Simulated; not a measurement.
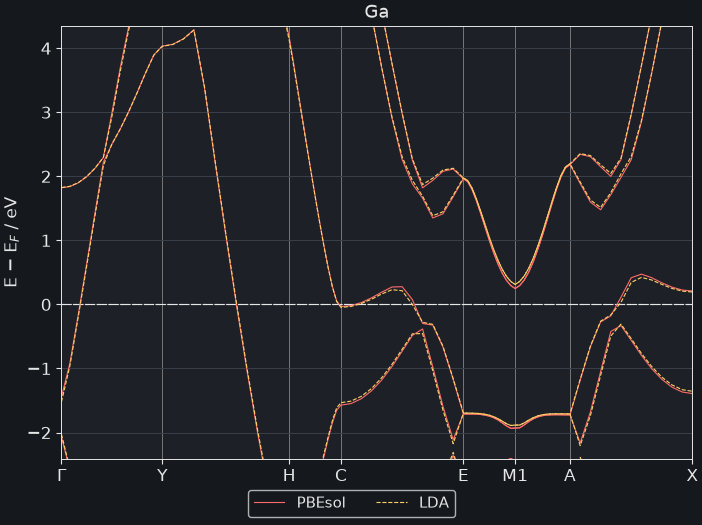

Band structures of Ga, space group P2_1/m (No. 11), 2 atoms in the cell (a = 2.78 Å, b = 3.28 Å, c = 4.21 Å, α = 90.00°, β = 108.61°, γ = 90.00°), by two methods on the same cell. Each is counted from its own Fermi level.

How do the methods compare?

Both give a metal. Levels within 1 eV of the Fermi level differ by 0.04 eV on average and by 0.08 eV at most (between A and X).

Settings. PBEsol: all-electron LAPW, no spin polarisation, no spin-orbit coupling, 10×8×7 k mesh, Fermi-Dirac smearing of 0.05 eV. LDA: all-electron LAPW, no spin polarisation, no spin-orbit coupling, 10×8×7 k mesh, Fermi-Dirac smearing of 0.05 eV.

In reduced coordinates of the cell that was run, Y is (0, 0, 0.5), H is (−0.439, 0, 0.712), C is (−0.5, 0, 0.5), E is (−0.5, 0.5, 0.5), M1 is (−0.561, 0.5, 0.288), A is (−0.5, 0.5, 0) and X is (−0.5, 0, 0). This isn't the form of Ga at room conditions, which is orthorhombic.

Wall-clock times with 2 atoms in the input: PBEsol band structure, 18 s; LDA band structure, 19 s. They ran on one thread of Intel Xeon 6975P-C (Granite Rapids). This isn't a like-for-like benchmark. The hosts were shared, and the program was a development build.
